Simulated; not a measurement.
# Calculations on CuPd

**1. Relaxation**

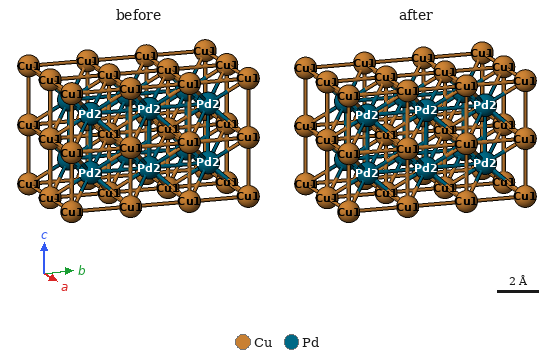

The structure of a crystal of CuPd (set up in P4/mmm) before (left) and after (right) a relaxation, at one scale.

The picture is a ball-and-stick view of the cell of the calculation, repeated 2 × 3 × 2 with one cell outlined, seen slightly off an axis.

Case: biaxial strain in the a-b plane of +2.0 %; c and atoms relaxed.

Level of theory: DFT PBE, scalar-relativistic, plane waves, PAW.

Input file:
```yaml
crystal:
  lattice:
    - [3.0750836659, 0.0, 0.0]
    - [0.0, 3.0750836659, 0.0]
    - [0.0, 0.0, 2.9786104529]
  atoms:
    - { symbol: Cu, position: [0.0, 0.0, 0.0] }
    - { symbol: Pd, position: [0.5, 0.5, 0.5] }
basis:
  ecutwfc: 420
kpoints:
  mp_grid: { grid: [14, 14, 14] }
hamiltonian:
  xc: pbe
scf:
  occupations: { method: gaussian, width: 0.1 }
output:
  forces: true
  stress: true
  eigenvalues: true
relax:
  adjacent_minimum: "off"
  f_tol: 0.008
  max_steps: 40
  cell: { stress_tol: 0.05, fix: [a, b, gamma] }
```

Q: Describe what moved and what it gained.

A: No atom moves by more than 0.005 Å relative to the cell. The volume changes by −1.9 %, with a = b unchanged at 3.075 Å, c 2.979 → 2.922 Å (−1.9 %). Some distances before and after: Pd2–Pd2 2.979 → 2.922 Å, Cu1–Cu1 2.979 → 2.922 Å, Cu1–Pd2 2.636 → 2.620 Å. The space group stays P4/mmm (No. 123). The energy falls by 5.5 meV per cell of the calculation in 3 accepted moves (4 points after the start). All forces vanish by symmetry, so only the cell relaxes. Pressure: −3.92 GPa at the start and −1.18 GPa at the end. At 1 point the geometry stayed and the basis and grid were re-selected for the new cell (energy shift of 0.3 meV per cell of the calculation at most each time). The run took roughly 50 core-seconds on a shared host.

**2. Relaxation**

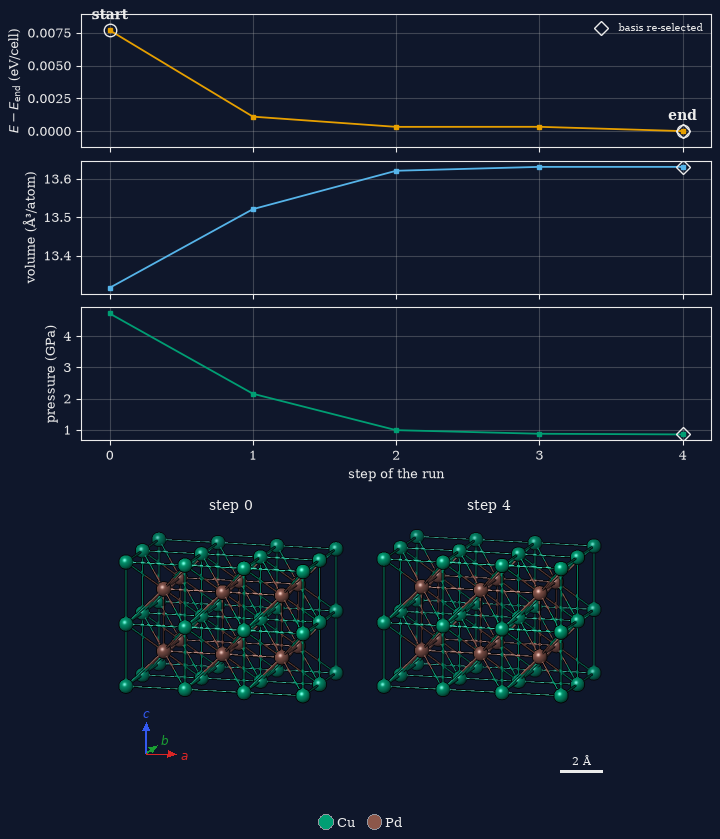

First and last geometry of a relaxation of a crystal of CuPd (set up in P4/mmm), with the history of the run. A ball-and-stick model of the cell of the calculation, repeated 3 × 2 × 2 with one cell outlined, seen slightly off an axis.

Case: biaxial strain in the a-b plane of -2.0 %; c and atoms relaxed.

Computed with DFT PBE, scalar-relativistic, plane waves, PAW.

Input
```yaml
crystal:
  lattice:
    - [2.9544921496, 0.0, 0.0]
    - [0.0, 2.9544921496, 0.0]
    - [0.0, 0.0, 3.0509653626]
  atoms:
    - { symbol: Cu, position: [0.0, 0.0, 0.0] }
    - { symbol: Pd, position: [0.5, 0.5, 0.5] }
basis:
  ecutwfc: 420
kpoints:
  mp_grid: { grid: [14, 14, 14] }
hamiltonian:
  xc: pbe
scf:
  occupations: { method: gaussian, width: 0.1 }
output:
  forces: true
  stress: true
  eigenvalues: true
relax:
  adjacent_minimum: "off"
  f_tol: 0.008
  max_steps: 40
  cell: { stress_tol: 0.05, fix: [a, b, gamma] }
```

Question: Read the history and describe the run.

Answer: It converged. The energy falls by 7.7 meV per cell of the calculation in 3 accepted moves (4 points after the start). All forces vanish by symmetry, so only the cell relaxes. Pressure: 4.72 GPa at the start and 0.85 GPa at the end. At 1 point the geometry stayed and the basis and grid were re-selected for the new cell (energy shift of 0.3 meV per cell of the calculation at most each time). The atoms keep their places relative to the cell (all moves are under 0.005 Å). The drawn cell changes as follows: a = b unchanged at 2.954 Å, c 3.051 → 3.123 Å (+2.4 %); the volume changes by +2.4 %. Near-neighbour distances that change, for instance: Pd2–Pd2 3.051 → 3.123 Å, Cu1–Cu1 3.051 → 3.123 Å, Cu1–Pd2 2.587 → 2.608 Å. The space group stays P4/mmm (No. 123).

| step | E − E(0), meV/atom | pressure, GPa | volume, Å³/atom | note |
| --- | --- | --- | --- | --- |
| 0 | 0.00 | 4.72 | 13.316 |  |
| 1 | -3.29 | 2.15 | 13.521 |  |
| 2 | -3.68 | 0.99 | 13.621 |  |
| 3 | -3.68 | 0.87 | 13.631 |  |
| 4 | -3.84 | 0.85 | 13.631 | same geometry, new basis |

**3. A change**

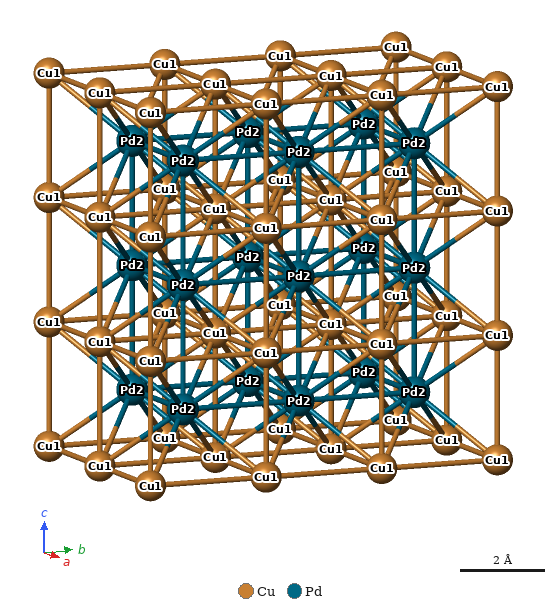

Reference structure: a crystal of CuPd (set up in Pm-3m). The picture is a ball-and-stick view of the cell of the calculation, repeated 2 × 3 × 3 with one cell outlined, seen slightly off an axis.

The calculation used an electronic-structure code, DFT PBE, scalar-relativistic, plane waves, PAW. Settings: plane-wave cutoff 420 eV; k-point mesh 14 × 14 × 14; occupations gaussian; smearing width 0.1 eV; no spin polarisation.

Now this is done to it. Biaxial strain in the a–b plane, +3.0 %, is applied. The c axis and the atoms are relaxed.

The input:
```yaml
crystal:
  lattice:
    - [3.105231545, 0.0, 0.0]
    - [0.0, 3.105231545, 0.0]
    - [0.0, 0.0, 2.9605217254]
  atoms:
    - { symbol: Cu, position: [0.0, 0.0, 0.0] }
    - { symbol: Pd, position: [0.5, 0.5, 0.5] }
basis:
  ecutwfc: 420
kpoints:
  mp_grid: { grid: [14, 14, 14] }
hamiltonian:
  xc: pbe
scf:
  occupations: { method: gaussian, width: 0.1 }
output:
  forces: true
  stress: true
  eigenvalues: true
relax:
  adjacent_minimum: "off"
  f_tol: 0.008
  max_steps: 40
  cell: { stress_tol: 0.05, fix: [a, b, gamma] }
```

What does the calculation give for the changed structure?

The energy rises by 7.1 meV per atom. Pressure: 0.0 GPa before, −1.7 GPa after. The principal stresses (compression positive) are 0.0 GPa along c and −2.6 GPa across it. Cell: a = b 3.015 → 3.105 Å (+3.0 %), c 3.015 → 2.879 Å (−4.5 %). Volume +1.3 %. No atom moves by more than 0.005 Å relative to the cell. Near-neighbour distances before and after: Cu–Cu 3.015 → 2.879 to 3.105 Å, Pd–Pd 3.015 → 2.879 to 3.105 Å, Cu–Pd 2.611 → 2.626 Å. The space group (tolerance 0.01 Å) goes from Pm-3m (No. 221) to P4/mmm (No. 123).

Drawn alike, the variant:

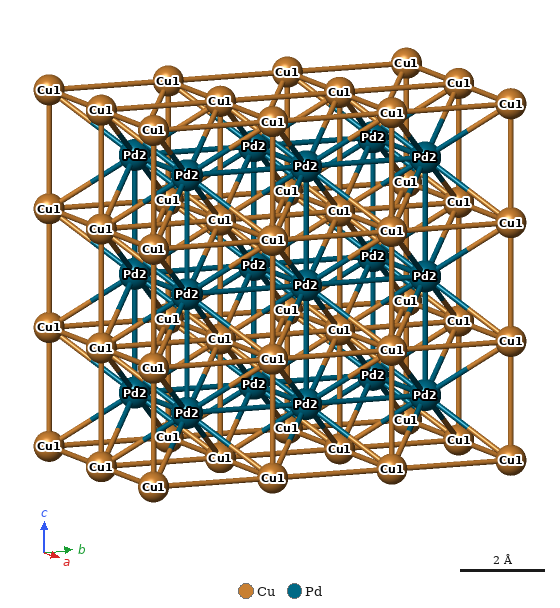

**4. Series**

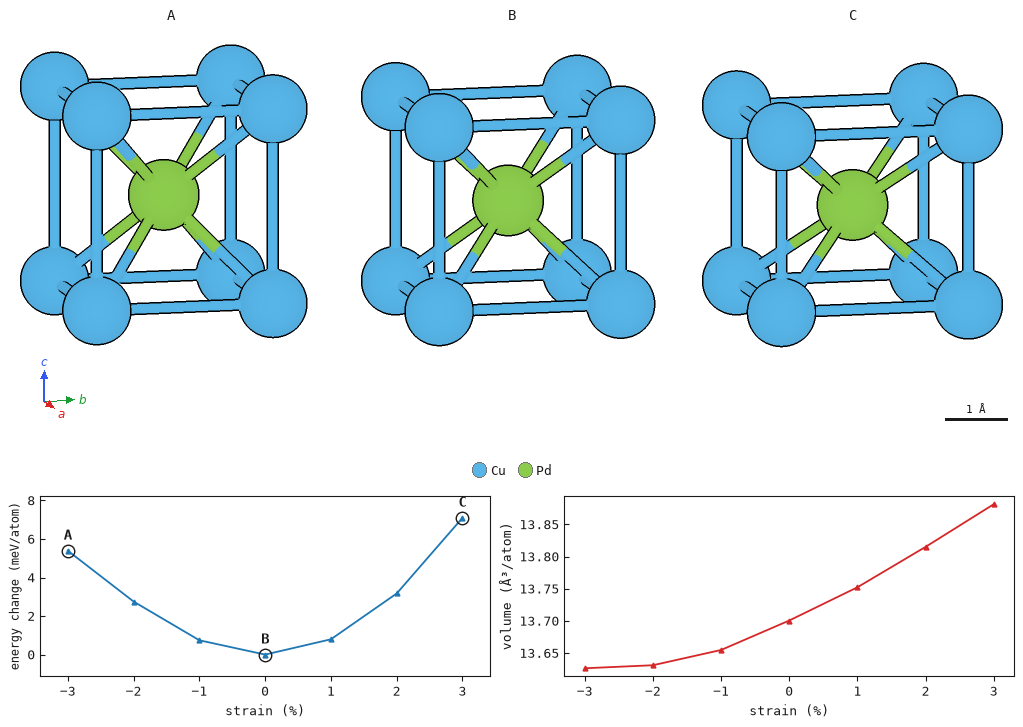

Members of a series of calculations on a crystal of CuPd (set up in Pm-3m), marked on the first curve. A ball-and-stick model of the cell of the calculation, seen slightly off an axis.

The calculation used DFT PBE, scalar-relativistic, plane waves, PAW. Set-up: plane-wave cutoff 420 eV; k-point mesh 14 × 14 × 14; occupations gaussian; smearing width 0.1 eV; no spin polarisation.

Describe the series.

Answer. Biaxial strain in the a–b plane, c and atoms relaxed. A (strain −3.0 %): energy change 5.4 meV/atom, volume 13.63 Å³ per atom. B (strain 0.0 %): energy change 0.0 meV/atom, volume 13.70 Å³ per atom. C (strain 3.0 %): energy change 7.1 meV/atom, volume 13.88 Å³ per atom. The rest compares A with C. Cell: a = b 2.924 → 3.105 Å (+6.2 %), c 3.187 → 2.879 Å (−9.7 %). Volume +1.9 %. Among the bonded contacts that change: Cu–Cu 3.187 → 2.879 Å, Pd–Pd 3.187 → 2.879 Å, Cu–Cu 2.924 → 3.105 Å.
